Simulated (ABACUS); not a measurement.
**A series of single points on Ni$_{3}$Si**

System: Ni$_{3}$Si (4 atoms in the cell).
Method: Kohn-Sham DFT of a periodic cell, PBE, PseudoDojo NC SR 0.4.1 PBE standard, spin-polarised (ABACUS 3.10.1).

The 7 runs differ only in the geometry, by an even scaling of the cell at fixed fractional positions. The structure derives from an entry of the Crystallography Open Database.

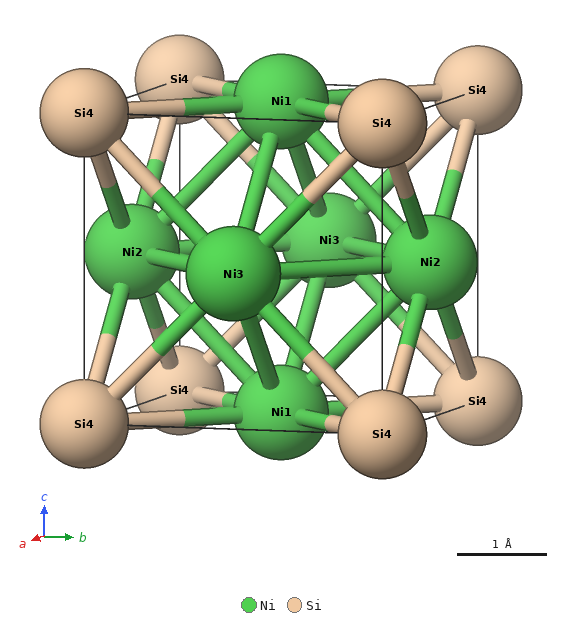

Figure 1. The structure of run 4 (ball-and-stick view of the cell of the calculation, seen slightly off an axis; atoms are numbered from 1 in the order of the input).

## Input of run 4
```
INPUT_PARAMETERS
suffix              SiNi3
calculation         scf
basis_type          pw
pseudo_dir          ./
symmetry            1
dft_functional      pbe
ecutwfc             98
pseudo_rcut         10
nspin               2
nbands              37
ks_solver           dav
smearing_method     fd
smearing_sigma      0.00367493
scf_thr             1e-08
scf_nmax            100
mixing_type         broyden
mixing_beta         0.4
cal_force           1
cal_stress          1
kpar                4
```

## File STRU of run 4
```
ATOMIC_SPECIES
Ni 58.6934 Ni.upf
Si 28.0850 Si.upf

LATTICE_CONSTANT
1.8897261246

LATTICE_VECTORS
3.5420000000 0.0000000000 0.0000000000
0.0000000000 3.5420000000 0.0000000000
0.0000000000 0.0000000000 3.5420000000

ATOMIC_POSITIONS
Direct

Ni
0.0
3
0.5000000000 0.5000000000 0.0000000000 1 1 1 mag 1
0.5000000000 0.0000000000 0.5000000000 1 1 1 mag 1
0.0000000000 0.5000000000 0.5000000000 1 1 1 mag 1

Si
0.0
1
0.0000000000 0.0000000000 0.0000000000 1 1 1 mag 0
```

## File KPT of run 4
```
K_POINTS
0
Gamma
8 8 8 0 0 0
```

Command:
```bash
OMP_NUM_THREADS=1 mpirun -np 4 abacus > log
```

Run 5 differs from it as follows:
```diff
-3.5420000000 0.0000000000 0.0000000000
-0.0000000000 3.5420000000 0.0000000000
-0.0000000000 0.0000000000 3.5420000000
+3.5654576373 0.0000000000 0.0000000000
+0.0000000000 3.5654576373 0.0000000000
+0.0000000000 0.0000000000 3.5654576373
```

## Results, with one run withheld

```tsv
run	volume per atom (Å³)	free energy per atom, from the lowest run given (meV)	pressure (GPa)
1	10.443	7.03	7.38
2	10.665	0.28	2.42
3	10.887	0.00	−1.98
4	11.109	5.48	−5.89
5	11.331	?	?
6	11.554	31.18	−12.44
7	11.776	50.32	−15.16
```

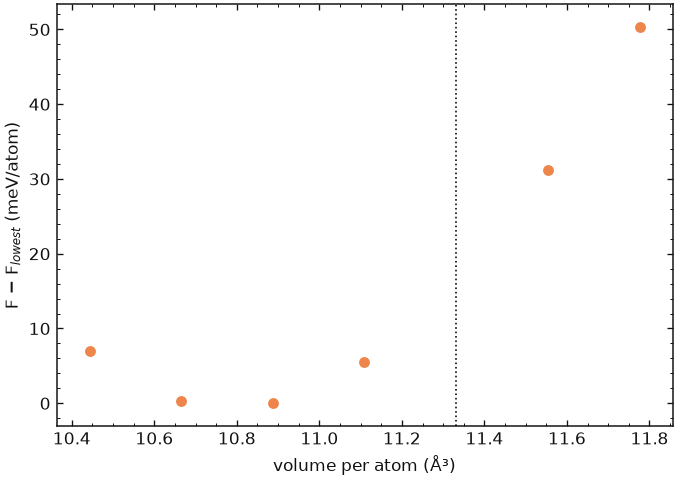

Figure 2. Free energy per atom of the runs given; the dotted line marks run 5.

What should run 5 give?

A cubic polynomial in V^(−2/3) (the Birch–Murnaghan form), fitted to the 6 runs given, misses them by at most 0.01 meV per atom. With x = V^(−2/3) − 0.20150 Å⁻², it reads F = 3.6684 − 2547.4 x + 3.7583e+05 x² + 7.1673e+05 x³ (meV per atom). At run 5 it gives 16.03 meV per atom, and the run itself gives 16.07. The slope of the fit gives a pressure −dF/dV of −9.32 GPa there, and the run prints −9.36 GPa. The fit has its minimum at 10.785 Å³ per atom, where V d²F/dV² gives 212 GPa: the bulk modulus at this level, since symmetry fixes the shape and the positions.

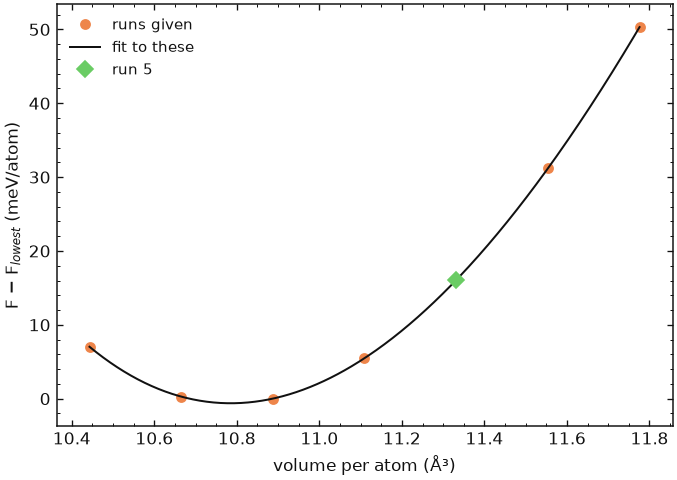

Figure 3. The fit and the withheld run.

## Some lines of the output (run 5)
```
[...]
 E_Fermi        1.2731652397         17.3223017551
 E_Fermi        1.2263547307         16.6854121068
 E_Fermi        1.2309863747         16.7484288558
 E_Fermi        1.2299115279         16.7338048148
 E_Fermi        1.2301028922         16.7364084607
 E_Fermi        1.2299907474         16.7348826518
 E_Fermi        1.2299404798         16.7341987256
 E_Fermi        1.2299074823         16.7337497720
 E_KS(sigma->0) -1015.3329076658     -13814.3129111623
 E_Fermi        1.2299210692         16.7339346310
 final etot is -13814.322361 eV
 EFERMI = 16.733934631 eV
 TOTAL-PRESSURE: -93.641800 KBAR
 !FINAL_ETOT_IS -13814.3223610674103838 eV
```

Timing: 7 timed runs behind this (PBE equation of state; inputs of 4 atoms) took 50 to 60 s of wall time each (median 53 s), on 4 MPI ranks of AMD EPYC 7R43 (Zen 3). The hosts were shared with other jobs, which can slow a run.
